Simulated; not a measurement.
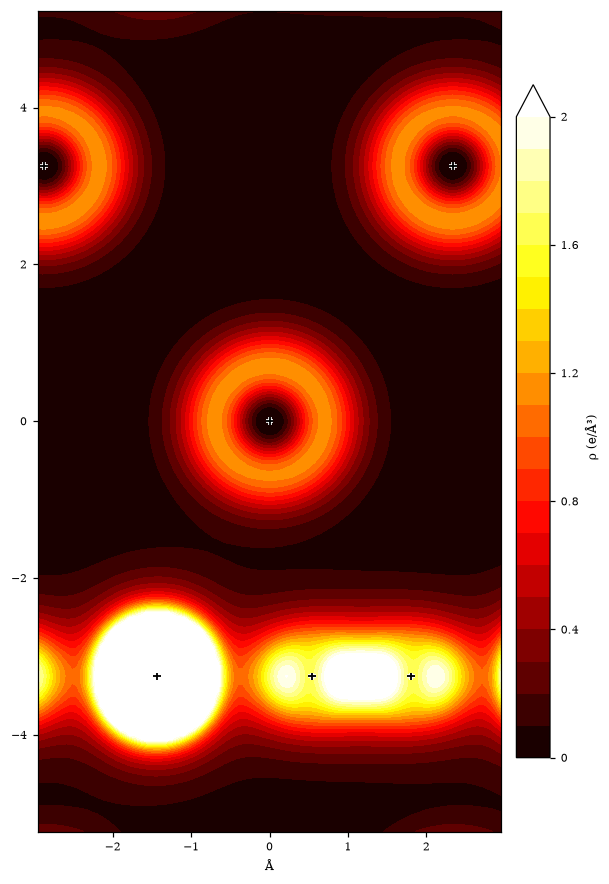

The valence pseudo-density on a plane through atoms (crosses mark nuclei in the plane).

Level of theory: DFT r2SCAN, scalar-relativistic, plane waves, PAW.

Candidates:
A. BaTiO₃, a = 4.01 Å, b = 4.01 Å, c = 4.01 Å, α = 90.00°, β = 90.00°, γ = 90.00°. Space group Pm-3m; started from the perovskite prototype; computed without spin polarisation.
B. PbS, a = 5.93 Å, b = 5.93 Å, c = 5.93 Å, α = 90.00°, β = 90.00°, γ = 90.00°. Space group Fm-3m; started from the rocksalt prototype.
C. Cs₂PtC₂, a = 5.64 Å, b = 5.64 Å, c = 5.21 Å, α = 90.00°, β = 90.00°, γ = 120.00°. Space group P-3m1; started from the Cs2PtC2 prototype.

Question: Which system is this?

Answer: Candidate C: Cs₂PtC₂ on the (110) plane of the conventional cell, which holds Cs, Pt and C. C–C (1.26 Å): the density is about 2.6 e/Å³ at the midpoint. Pt–C (1.97 Å): ρ at the midpoint is about 1.1 e/Å³.

Time and hardware: 3 timed runs behind this (r2SCAN single point; inputs of 2 to 5 atoms) took 5.6 to 8.3 s of wall time each, on 4 to 8 threads of various Arm Neoverse and Intel Xeon processors. The hosts were shared, and the program was a development build.
